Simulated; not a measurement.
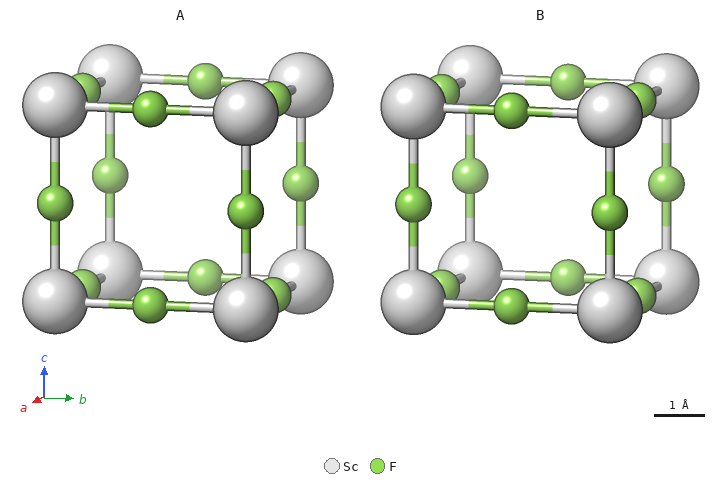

Two geometries of a crystal of ScF$_{3}$ (set up in Pm-3m): one is the relaxed structure, the other was perturbed away from it. The picture is a ball-and-stick view of the cell of the calculation, seen slightly off an axis.

The calculation used an electronic-structure code, DFT LDA, scalar-relativistic, plane waves, PAW. (plane-wave cutoff 420 eV; k-point mesh 6 × 6 × 6; occupations gaussian; smearing width 0.02 eV; no spin polarisation)

> Which is the distorted one, and what does the distortion cost?

Structure B is the perturbed one. Biaxial strain in the a–b plane, +3.0 %, is applied. The c axis and the atoms are relaxed. The energy rises by 23.8 meV per atom. The pressure goes from 0.0 to −5.0 GPa. The principal stresses (compression positive) are 0.0 GPa along c and −7.5 GPa across it. The gap on the k-mesh goes from 6.36 to 5.96 eV. Cell: a = b 3.973 → 4.092 Å (+3.0 %), c 3.973 → 3.957 Å (−0.4 %). Volume +5.7 %. The atoms keep their places relative to the cell (all moves are under 0.005 Å). Some distances before and after: F–Sc 1.986 → 1.979 to 2.046 Å. The space group (tolerance 0.01 Å) goes from Pm-3m (No. 221) to P4/mmm (No. 123).

Wall time of the runs with 4 atoms in the input, where recorded: LDA single point, 1.7 s; LDA cell relaxation, 35 s. They ran on one thread of Intel Xeon at 2.7 GHz. This isn't a like-for-like benchmark. The hosts were shared with other jobs. The program was a development build.
